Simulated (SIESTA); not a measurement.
# Li: 7 runs along one coordinate

System: Li (Im-3m, 1 atom in the cell).
Method: Kohn-Sham DFT of a periodic cell, PBEsol, PseudoDojo 0.4 standard, converted to PSML, no spin polarisation (SIESTA 5.4.2).

The 7 runs differ only in the geometry, by an even scaling of the cell at fixed fractional positions. The structure derives from an entry of the Crystallography Open Database.

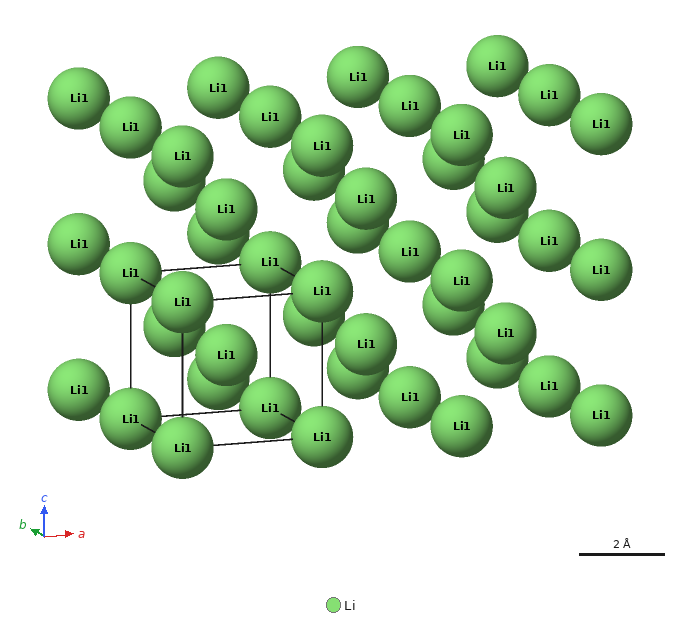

Figure 1. The structure of run 4 (spheres-only view of the cell 2 times as large as that of the calculation, set on its symmetry axes, repeated 3 × 2 × 2, seen slightly off an axis; atoms are numbered from 1 in the order of the input). An atom can appear more than once, as a periodic image.

### Input of run 4
```
SystemName                      Lithium
SystemLabel                     Li
NumberOfSpecies                 1
NumberOfAtoms                   1
%block ChemicalSpeciesLabel
  1   3 Li
%endblock ChemicalSpeciesLabel

LatticeConstant                 1.0 Ang
%block LatticeVectors
    -1.7546500000     1.7546500000     1.7546500000
     1.7546500000    -1.7546500000     1.7546500000
     1.7546500000     1.7546500000    -1.7546500000
%endblock LatticeVectors
AtomicCoordinatesFormat         Fractional
%block AtomicCoordinatesAndAtomicSpecies
     0.0000000000     0.0000000000     0.0000000000  1  Li
%endblock AtomicCoordinatesAndAtomicSpecies

%block kgrid.MonkhorstPack
   11   0   0  0.0
    0  11   0  0.0
    0   0  11  0.0
%endblock kgrid.MonkhorstPack
XC.Functional                   GGA
XC.Authors                      PBEsol
PAO.BasisSize                   DZP
PAO.EnergyShift                 0.003 Ry
Mesh.Cutoff                     800 Ry
OccupationFunction              FD
ElectronicTemperature           0.05 eV
MaxSCFIterations                120
SCF.MustConverge                false
SCF.Mixer.Method                Pulay
SCF.Mixer.Weight                0.25
SCF.Mixer.History               8
SCF.DM.Tolerance                5.0e-05
SCF.H.Tolerance                 1.0e-03 eV
WriteForces                     true
Charge.Mulliken                 end
Charge.Hirshfeld                end
Charge.Voronoi                  end
SaveRho                         true
SaveElectrostaticPotential      true
%block PAO.PolarizationScheme
  Li non-perturbative
%endblock PAO.PolarizationScheme
%block PAO.Basis
  Li 3
  n=1 0 2
    2.788 0.000
  n=2 0 2
    9.500 0.000
  n=2 1 1
    9.500
%endblock PAO.Basis
```

Command:
```bash
siesta Li.fdf > Li.out 2>&1
```

Lattice vectors (Å) and fractional positions of run 4:
```
  -1.754650    1.754650    1.754650
   1.754650   -1.754650    1.754650
   1.754650    1.754650   -1.754650
Li  0.000000  0.000000  0.000000
```

Run 5 has the same physical settings and fractional positions; its lattice vectors (Å) are:
```
  -1.766271    1.766271    1.766271
   1.766271   -1.766271    1.766271
   1.766271    1.766271   -1.766271
```

### Results, with one run withheld

| run | volume per atom (Å³) | free energy per atom, from the lowest run given (meV) | pressure (GPa) |
| --- | --- | --- | --- |
| 1 | 20.312 | 0.00 | 0.10 |
| 2 | 20.744 | 0.16 | −0.20 |
| 3 | 21.177 | 1.05 | −0.47 |
| 4 | 21.609 | 2.62 | −0.69 |
| 5 | 22.041 | ? | ? |
| 6 | 22.473 | 7.56 | −1.13 |
| 7 | 22.905 | 10.85 | −1.31 |

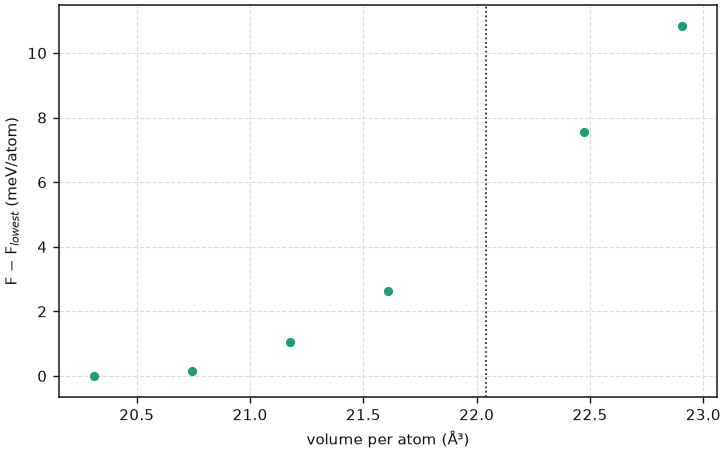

Figure 2. Free energy per atom of the runs given; the dotted line marks run 5.

Estimate the energy of run 5 from the others.

A cubic polynomial in V^(−2/3) (the Birch–Murnaghan form), fitted to the 6 runs given, misses them by under 0.01 meV per atom. With x = V^(−2/3) − 0.12931 Å⁻², it reads F = 2.1841 − 1001.1 x + 1.1522e+05 x² − 4.9011e+05 x³ (meV per atom). At run 5 it gives 4.80 meV per atom, and the run itself gives 4.81. The slope of the fit gives a pressure −dF/dV of −0.92 GPa there, and the run prints −0.92 GPa. The fit has its minimum at 20.436 Å³ per atom, where V d²F/dV² gives 13.6 GPa: the bulk modulus at this level, since symmetry fixes the shape and the positions.

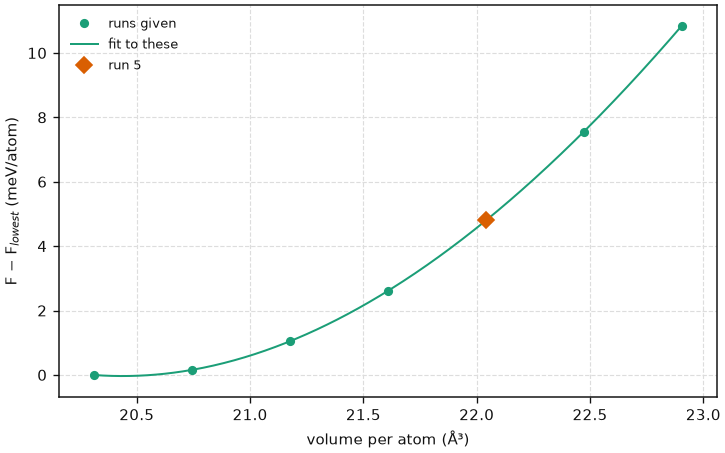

Figure 3. The fit and the withheld run.

### Some lines of the output (run 5)
```
[...]
outcell: Cell volume (Ang**3)        :     22.0410
stepf: Fermi-Dirac step function
siesta: Etot    =      -194.606265
siesta: FreeEng =      -194.609687
        iscf     Eharris(eV)        E_KS(eV)     FreeEng(eV)     dDmax    Ef(eV) dHmax(eV)
siesta: E_KS(eV) =             -194.6064
siesta: E_KS - E_eggbox =      -194.6064
siesta: Etot    =      -194.606380
siesta: FreeEng =      -194.609789
siesta:         Fermi =      -6.149709
siesta: Cell volume =         22.041019 Ang**3
    Orbital volume contribution        =           1.622481 eV
```

Notes: Points of doubt noted for this run: mulliken charges of long orbitals. With a small basis of atomic orbitals these values can differ much from converged plane-wave results.

Run times: 7 timed runs behind this (PBEsol single point) needed 10 to 13 s of wall time each (median 12 s), on one thread of Intel Xeon 6975P-C (Granite Rapids). The hosts were shared with other jobs.
